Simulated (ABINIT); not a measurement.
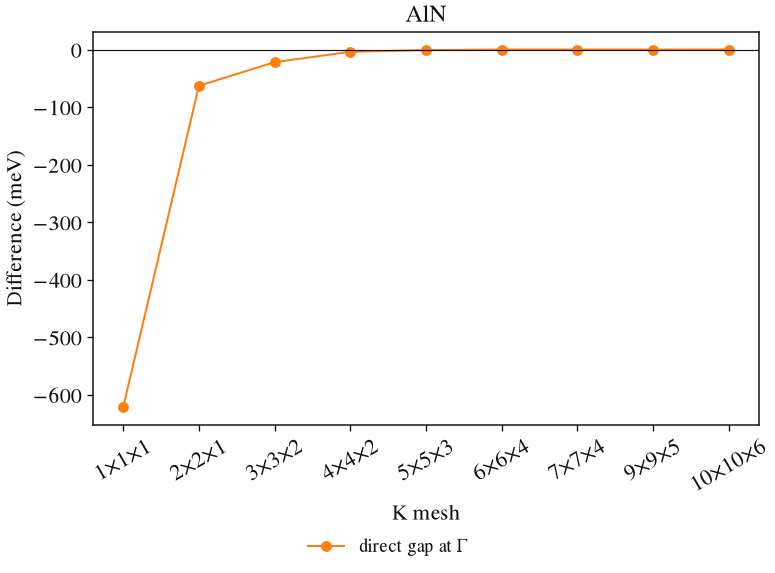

Gaps of AlN, space group P1 (No. 1), 4 atoms in the cell, atoms moved at random, drawn with an rms of 0.05 Å (a = 3.11 Å, b = 3.11 Å, c = 4.98 Å, α = 90.00°, β = 90.00°, γ = 120.00°) as the k mesh is raised, all else fixed. The plot shows differences from the last run. The cell is at 7 GPa in BLYP. Method: BLYP, JTH PAW PBE v2.0, no spin polarisation, no spin-orbit coupling, 707 eV cutoff, Gaussian smearing of 0.05 eV (ABINIT 10.8.3 (patched build)).

How well are these gaps converged with the k mesh?

The direct gap at Γ starts −621 meV from the last run and stays within 10 meV of it from 4×4×2 on.

| k mesh | direct gap at Γ (eV) |
| --- | --- |
| 1×1×1 | 3.899 |
| 2×2×1 | 4.457 |
| 3×3×2 | 4.498 |
| 4×4×2 | 4.516 |
| 5×5×3 | 4.519 |
| 6×6×4 | 4.520 |
| 7×7×4 | 4.520 |
| 9×9×5 | 4.520 |
| 10×10×6 | 4.520 |

The PAW data sets were made with another functional. LDA, GGA and most meta-GGA functionals understate gaps.

Cost: 9 timed runs behind this (BLYP single point; inputs of 4 atoms) took 9.8 s to 4.7 min of wall time each (median 38 s), on one thread of Arm Neoverse V1. Launch command: `abinit run.abi > log 2>&1`. The hosts were shared with other jobs, which can slow a run.
